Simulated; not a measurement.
A periodic structure is given below.

```yaml
crystal:
  lattice:
    - [3.45600, 0.00000, 0.00000]
    - [-1.72800, 2.99298, 0.00000]
    - [0.00000, 0.00000, 6.02000]
  atoms:
    - { symbol: Li, position: [0.00000, 0.00000, 0.50000] }
    - { symbol: Cr, position: [0.00000, 0.00000, 0.00000] }
    - { symbol: S, position: [0.33333, 0.66667, 0.22470] }
    - { symbol: S, position: [0.66667, 0.33333, 0.77530] }
```

> Say what kind of structure these coordinates give.

Its composition is LiCrS₂. It takes space group P-3m1 (No. 164) on a primitive hexagonal lattice. With Z = 1, the cell contains 1 Li, 1 Cr, 2 S. The polyhedra are CrS6 octahedra; they share edges. Each Li has six S in a distorted octahedral arrangement at 2.59 Å. The Cr atoms are each bonded to six S in an octahedral arrangement at 2.41 Å. S is coordinated by three Li and three Cr in a distorted trigonal prismatic arrangement (2.59 Å to Li, 2.41 Å to Cr). With all bonds counted the structure is a three-dimensional framework. Leaving out the bonds to Li, what remains is CrS2 layers parallel to (001).

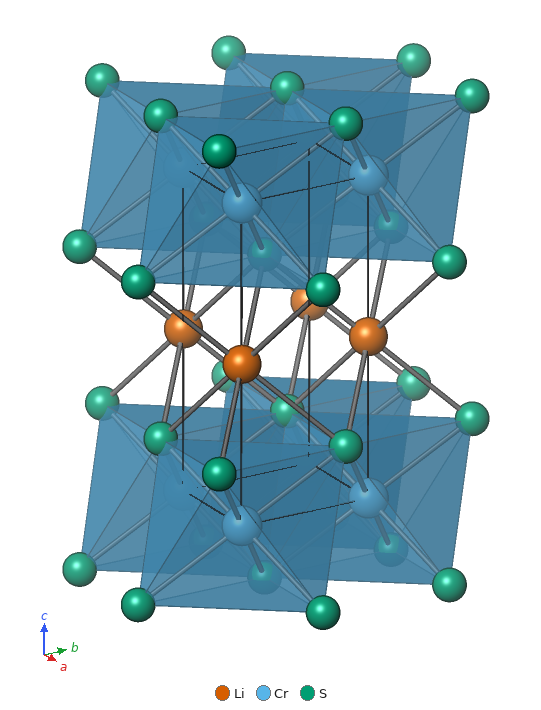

This polyhedral model is shown slightly off an axis. Atoms at the boundary of the conventional unit cell (the box) are drawn once for each face, edge or corner they touch. Some neighbours outside the box are added.

The structure comes from a structure as deposited in the Crystallography Open Database. Earlier steps of the study may have refined or changed the cell and positions. The program was used for an electronic-structure calculation on it.

The run behind this (4 atoms in its input) took 63 s on one thread (processor not recorded). The program was a development build.
